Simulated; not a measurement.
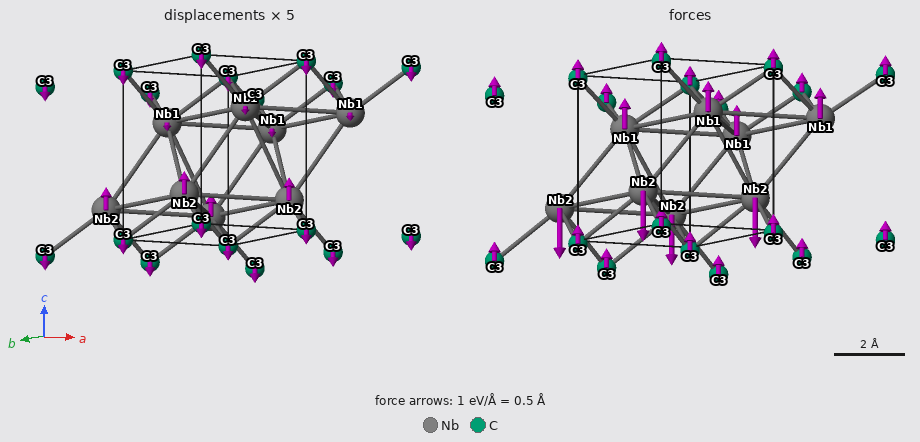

Left: a crystal of Nb2C (set up in P-3m1) in its unrelaxed database cell, with purple arrows for the displacements applied to it (without the part that the change of the cell carries along). Right: the displaced structure with the computed forces. Besides, the cell is strained by −2.2 % along c and +6.8 % across it (volume +11.6 %). The picture is a ball-and-stick view of the cell of the calculation, repeated 2 × 2 × 1 with one cell outlined, seen from a free direction.

Computed with DFT PBE, scalar-relativistic, plane waves, PAW. Settings: plane-wave cutoff 420 eV; k-point mesh 15 × 15 × 8; occupations gaussian; smearing width 0.1 eV; no spin polarisation.

**How do the forces relate to the distortion?**

Atoms are displaced by up to 0.14 Å (root mean square over those that move 0.10 Å) relative to the cell: C3 0.09 Å along −c, Nb2 0.14 Å along +c. No relaxation follows. Near-neighbour distances before and after: C–Nb 2.209 → 2.277 to 2.424 Å, Nb–Nb 3.148 → 3.362 Å, Nb–Nb 3.100 → 3.278 Å, Nb–Nb 3.078 → 2.967 Å. The space group (tolerance 0.01 Å) goes from P-3m1 (No. 164) to P3m1 (No. 156). The energy rises by 336 meV per atom. Pressure: −2.6 GPa before, −23.2 GPa after. The principal stresses (compression positive) are −11.3 GPa along c and −29.2 GPa across it. The largest force is 3 eV/Å, on Nb2, along −c. The forces mostly point back along the displacements (cosine −0.96). Both are metals.

Cost: of two timed runs behind this (PBE single point; inputs of 3 atoms), the shorter took 4.4 s of wall time and the longer 7.9 s, on one thread (processor not recorded). The program was a development build.
